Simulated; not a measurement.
# Calculations on Ge₂TeSe

### A change

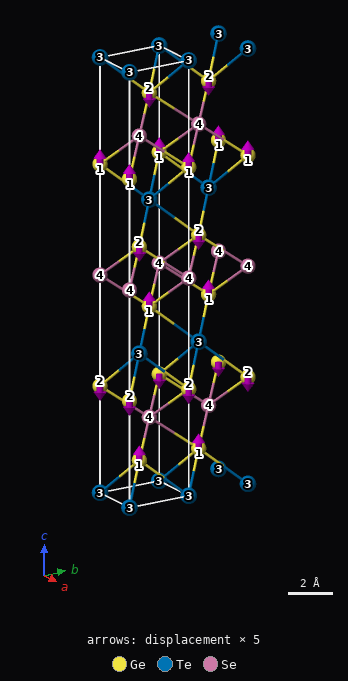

A symmetric starting cell of Ge2TeSe. The purple arrows show how the atoms are displaced (without the part that the change of the cell carries along), magnified 5 times. Besides, the cell is strained by −1.4 % along c and +7.6 % across it (volume +14.3 %). A ball-and-stick model of the conventional cell (3 times the calculation's cell), repeated 1 × 2 × 1 with one cell outlined, seen slightly off an axis. Lengths and directions refer to the drawn axes.

These are results of an electronic-structure code, DFT PBE, scalar-relativistic, plane waves, PAW, not measurements. Settings: plane-wave cutoff 420 eV; k-point mesh 12 × 12 × 12; occupations gaussian; smearing width 0.05 eV; no spin polarisation.

Q: How are the atoms displaced, and what does the calculation give?

A: The Ge atoms are displaced by 0.14 Å relative to the cell: Ge1 0.14 Å along +c. No relaxation follows. The starting cell wasn't computed here and needn't be at equilibrium, so the pressure needn't be due to the change alone. Some distances before and after: Ge–Te 2.971 → 3.185 Å, Ge–Se 2.858 → 2.929 Å. The space group stays R-3m (No. 166). The pressure is −5.1 GPa (not all of it need come from the change, since the unchanged cell can be under pressure at this level too). The principal stresses (compression positive) are −2.9 GPa along c and −6.2 GPa across it. The largest forces, 0.58 eV/Å, act on Ge1 and Ge2; on Ge1 it points along −c. The forces point straight back along the displacements (cosine −1.00).

### A change

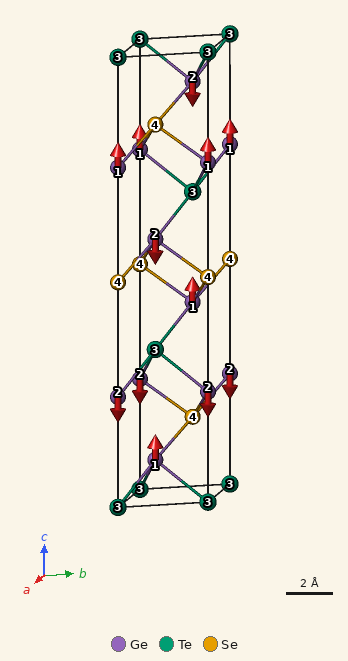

A symmetric starting cell of Ge2TeSe. The red arrows show how the atoms are displaced (without the part that the change of the cell carries along), magnified 5 times. Besides, the cell is strained by +9.6 % along c and +0.6 % across it (volume +11.1 %). Style: ball-and-stick. Shown: the conventional cell (3 times the calculation's cell), slightly off an axis. Lengths and directions refer to the drawn axes.

The calculation used an electronic-structure code, DFT PBE, scalar-relativistic, plane waves, PAW. (plane-wave cutoff 420 eV; k-point mesh 12 × 12 × 12; occupations gaussian; smearing width 0.05 eV; no spin polarisation)

### Describe the displacements and the computed response.

The Ge atoms are displaced by 0.23 Å relative to the cell: Ge2 0.23 Å along −c. No relaxation follows. The starting cell wasn't computed here and needn't be at equilibrium, so the pressure needn't be due to the change alone. Some distances before and after: Ge–Te 2.971 → 3.240 Å, Ge–Se 2.858 → 2.827 Å. The space group stays R-3m (No. 166). The pressure is −3.4 GPa (not all of it need come from the change, since the unchanged cell can be under pressure at this level too). The principal stresses (compression positive) are −7.2 GPa along c and −1.5 GPa across it. The largest forces, 1.2 eV/Å, act on Ge1 and Ge2; on Ge1 it points along −c. The forces point straight back along the displacements (cosine −1.00).

### Distortion

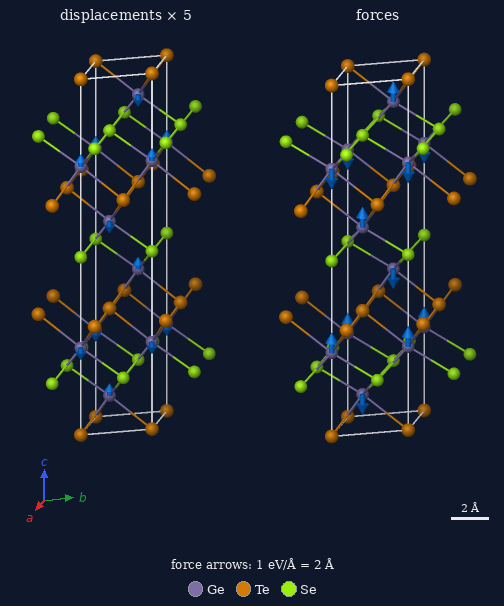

Left: a symmetric starting cell of Ge2TeSe, with blue arrows for the displacements applied to it (without the part that the change of the cell carries along). Right: the displaced structure with the computed forces. Besides, the cell is strained by −1.4 % along c and +7.6 % across it (volume +14.3 %). A ball-and-stick model of the conventional cell (3 times the calculation's cell), seen slightly off an axis. Lengths and directions refer to the drawn axes.

Method: DFT PBE, scalar-relativistic, plane waves, PAW. Set-up: plane-wave cutoff 420 eV; k-point mesh 12 × 12 × 12; occupations gaussian; smearing width 0.05 eV; no spin polarisation.

Question: How do the forces relate to the distortion?

Answer: The Ge atoms are displaced by 0.14 Å relative to the cell. No relaxation follows. The starting cell wasn't computed here and needn't be at equilibrium, so the pressure needn't be due to the change alone. Among the bonded contacts that change: Ge–Te 2.971 → 3.185 Å, Ge–Se 2.858 → 2.929 Å. The space group stays R-3m (No. 166). The pressure is −5.1 GPa (not all of it need come from the change, since the unchanged cell can be under pressure at this level too). The principal stresses (compression positive) are −2.9 GPa along c and −6.2 GPa across it. The largest forces, 0.58 eV/Å, act on 2 Ge atoms of the calculation's cell. The forces point straight back along the displacements (cosine −1.00).

### Distortion

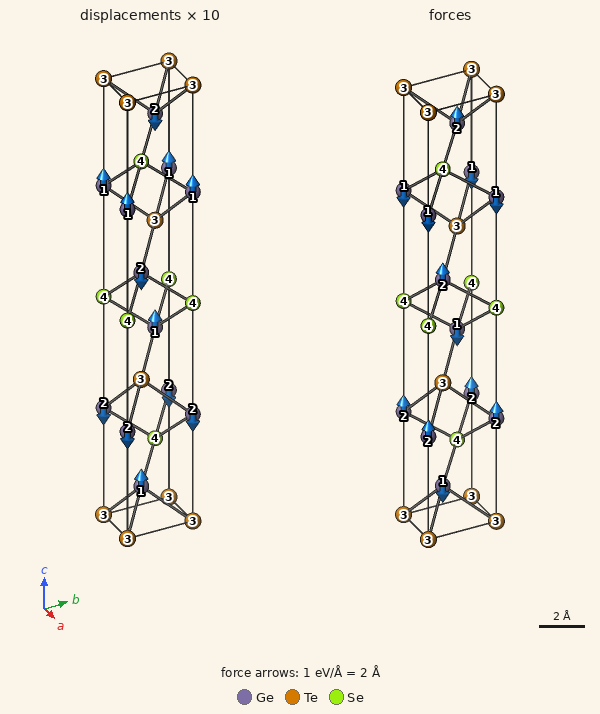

Left: a symmetric starting cell of Ge2TeSe, with blue arrows for the displacements applied to it (without the part that the change of the cell carries along). Right: the displaced structure with the computed forces. Besides, the cell is strained by −2.0 % along c and +4.0 % across it (volume +5.9 %). Style: ball-and-stick. Shown: the conventional cell (3 times the calculation's cell), slightly off an axis. Lengths and directions refer to the drawn axes.

Level of theory: DFT PBE, scalar-relativistic, plane waves, PAW. Settings: plane-wave cutoff 420 eV; k-point mesh 12 × 12 × 12; occupations gaussian; smearing width 0.05 eV; no spin polarisation.

### How do the forces relate to the distortion?

The Ge atoms are displaced by 0.08 Å relative to the cell: Ge2 0.08 Å along −c. No relaxation follows. The starting cell wasn't computed here and needn't be at equilibrium, so the pressure needn't be due to the change alone. The pressure is −2.4 GPa (not all of it need come from the change, since the unchanged cell can be under pressure at this level too). The principal stresses (compression positive) are −0.7 GPa along c and −3.3 GPa across it. The largest forces, 0.41 eV/Å, act on Ge1 and Ge2; on Ge2 it points along +c. The forces point straight back along the displacements (cosine −1.00). Near-neighbour distances before and after: Ge–Te 2.971 → 3.074 Å, Ge–Se 2.858 → 2.876 Å. The space group stays R-3m (No. 166).

Run times: 3 timed runs behind this (PBE single point; inputs of 4 atoms) took 36 to 41 s of wall time each, on one thread (processor not recorded). The program was a development build.
